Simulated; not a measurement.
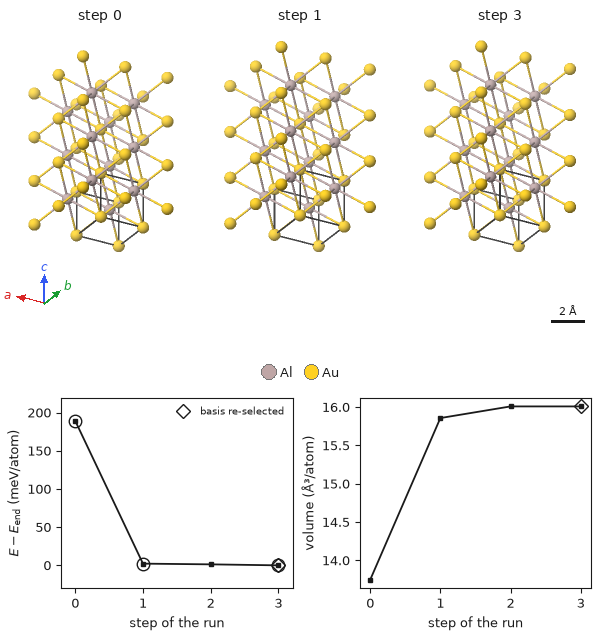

Frames of a relaxation of solid AlAu (a generated structure, set up in Pm-3m) (coarse preliminary run), marked on the history of the run. Style: ball-and-stick. Shown: the cell of the calculation, repeated 2 × 2 × 3 with one cell outlined, from a free direction.

Case: Y → Al on all its sites, cell and atoms relaxed.

All numbers below come from DFT PBEsol, scalar-relativistic, plane waves, PAW.

Input
```yaml
crystal:
  lattice:
    - [3.0182263248, 0.0, 0.0]
    - [0.0, 3.0182263248, 0.0]
    - [0.0, 0.0, 3.0182263248]
  atoms:
    - { symbol: Al, position: [0.5, 0.5, 0.5] }
    - { symbol: Au, position: [0.0, 0.0, 0.0] }
basis:
  ecutwfc: 420
kpoints:
  mp_grid: { grid: [6, 6, 6] }
hamiltonian:
  xc: pbesol
scf:
  occupations: { method: gaussian, width: 0.1 }
output:
  forces: true
  stress: true
  eigenvalues: true
relax:
  adjacent_minimum: "off"
  f_tol: 0.05
  max_steps: 60
  cell: { stress_tol: 0.5 }
```

Run as
```bash
dft run input.yaml --threads 1 --pin off --max-ram 2560MiB --backend cpu --events-out ev --progress --plain --runs-dir out
```

### Describe the path.

The energy falls by 189 meV per atom in 2 accepted moves (3 points after the start). All forces vanish by symmetry, so only the cell relaxes. The pressure goes from 29.94 to 0.46 GPa. The SCF was repeated once at an unchanged geometry on a basis and grid sized afresh for the cell, which shifted the energy by 1.3 meV per atom at most. No atom moves by more than 0.005 Å relative to the cell. The volume changes by +16.5 %, with a = b = c 3.018 → 3.175 Å (+5.2 %). Near-neighbour distances that change, for instance: Al1–Au2 2.614 → 2.750 Å. The space group stays Pm-3m (No. 221). Energy changes below include the shifts from bases selected anew. From step 0 to 1: volume +15.3 %, energy −187 meV per atom. From step 1 to 3: volume +1.0 %, energy −2.2 meV per atom.

| step | E − E(0), meV/atom | pressure, GPa | volume, Å³/atom | note |
| --- | --- | --- | --- | --- |
| 0 | 0.00 | 29.94 | 13.748 |  |
| 1 | -187.01 | 1.74 | 15.858 |  |
| 2 | -187.95 | 0.36 | 16.009 |  |
| 3 | -189.25 | 0.46 | 16.009 | same geometry, new basis |

Time and hardware: the PBEsol cell relaxation behind this (2 atoms in its input) needed 3.3 s on one thread of Arm Neoverse V2, with a peak memory of 0.28 GiB. The host was shared with other jobs. The program was a development build.
